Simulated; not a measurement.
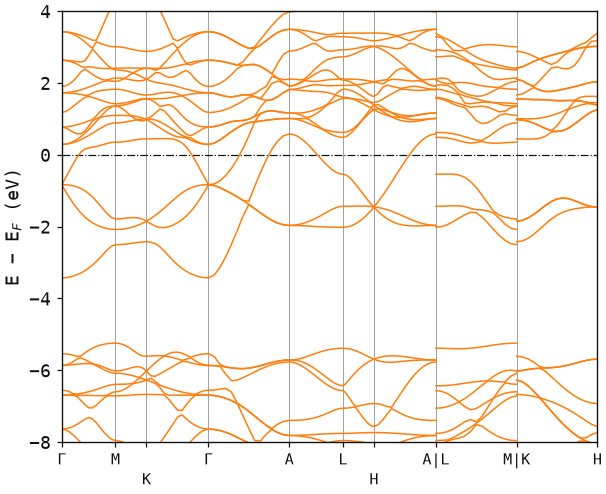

Band structure. Energies are counted from the Fermi level.

Which Bravais lattice do the labels of the path belong to?

Answer. A hexagonal (primitive) lattice: the path Γ–M–K–Γ–A–L–H–A|L–M|K–H runs through the special points of its Brillouin zone.

System: TiO, space group P-62m (No. 189), 6 atoms in the cell.

```xyz
6
Lattice="4.9891 0.0000 0.0000 -2.4945 4.3207 0.0000 0.0000 0.0000 2.8733" Properties=species:S:1:pos:R:3 pbc="T T T"
Ti    0.0000    0.0000    0.0000
Ti    0.0000    2.8805    1.4367
Ti    2.4945    1.4402    1.4367
O    -0.9839    1.7043    0.0000
O     1.9679    0.0000    0.0000
O     1.5106    2.6164    0.0000
```

Level of theory: PBEsol, built-in PAW, no spin polarisation, no spin-orbit coupling, 6×6×9 k mesh, 420 eV cutoff, Fermi-Dirac smearing of 0.05 eV.

Metal, semiconductor or insulator?

Answer. A metal: 2 bands cross the Fermi level along this path.

On which lines of the path do bands cross the Fermi level?

Answer. Bands cross the Fermi level on Γ–M, K–Γ, Γ–A, A–L and H–A, and not on M–K, L–H, L–M and K–H.

Semilocal functionals often make such compounds metallic where correlation or magnetic order opens a gap, which also shifts bond lengths. The PAW data sets were made with another functional. The cell is at −6 GPa in this functional. The cell comes from a database of computed structures, and whether it is the stable form of this composition wasn't checked.

A run of the PBEsol band structure behind this (6 atoms in its input) took 19 s of wall time on one thread of Intel Xeon at 2.3 GHz, with a peak memory of 0.49 GiB. Command: `dft run input.yaml --threads 1 --pin off --max-ram 3584MiB --backend cpu --events-out ev --progress --plain --runs-dir out`. The host was shared, and the program was a development build.
